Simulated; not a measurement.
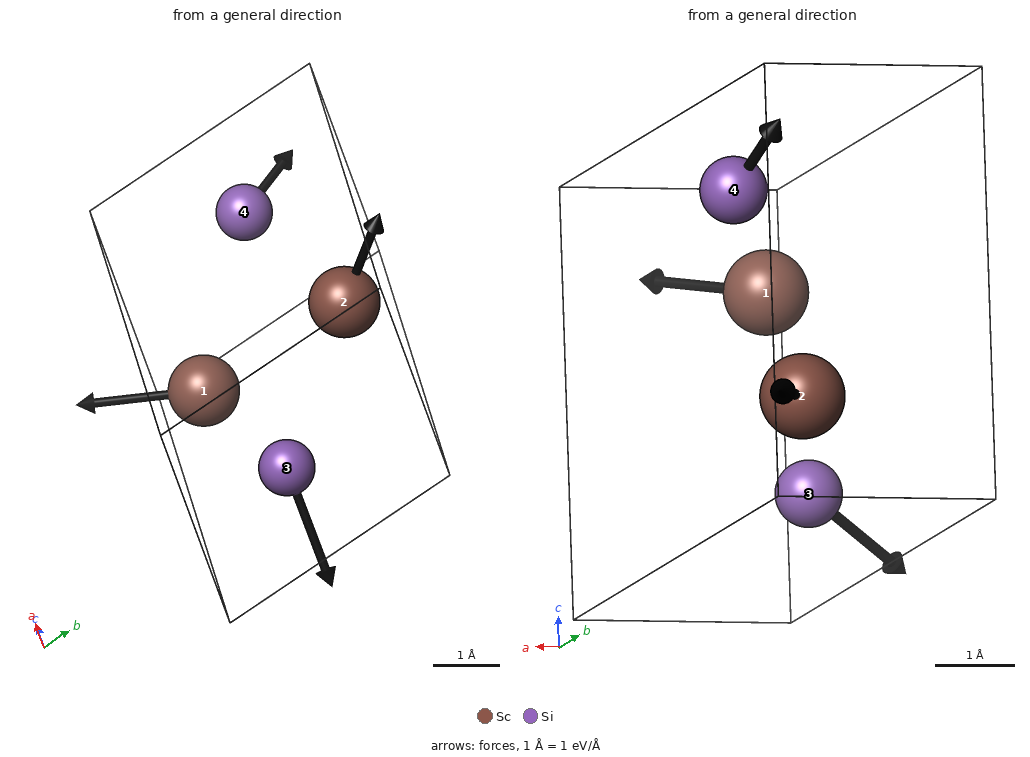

Shown here is a spheres-only view of the crystal, taken from two general directions. The wireframe shows the cell (the run's own, in a reduced setting). The arrows are the computed forces on the atoms.

System: ScSi. Setup: DFT PBE, scalar-relativistic, plane waves, PAW; wavefunction cutoff 420 eV, k-points about 0.16 Å⁻¹ apart, Gaussian smearing of 0.1 eV, no spin polarisation.

Is the structure at a minimum of the energy?

Answer. No. The atoms still feel forces of up to about 1.5 eV/Å, far above a usual threshold of 0.01 to 0.03 eV/Å.

Give the mean magnitude of the force by element.

Answer. Mean magnitudes: about Sc 1.3 eV/Å, Si 1.2 eV/Å.

Starting structure: a structure listed in the Materials Project. The cell was then strained or its atoms displaced on purpose. It was run through an electronic-structure code as a DFT input.

Timing: the PBE single point behind this (4 atoms in its input) took 65 s of wall time on one thread (processor not recorded). Command: `dft run input.yaml --threads 1 --pin off --max-ram 1331MiB --backend cpu --events-out ev --progress --plain --runs-dir out`. The program was a development build.
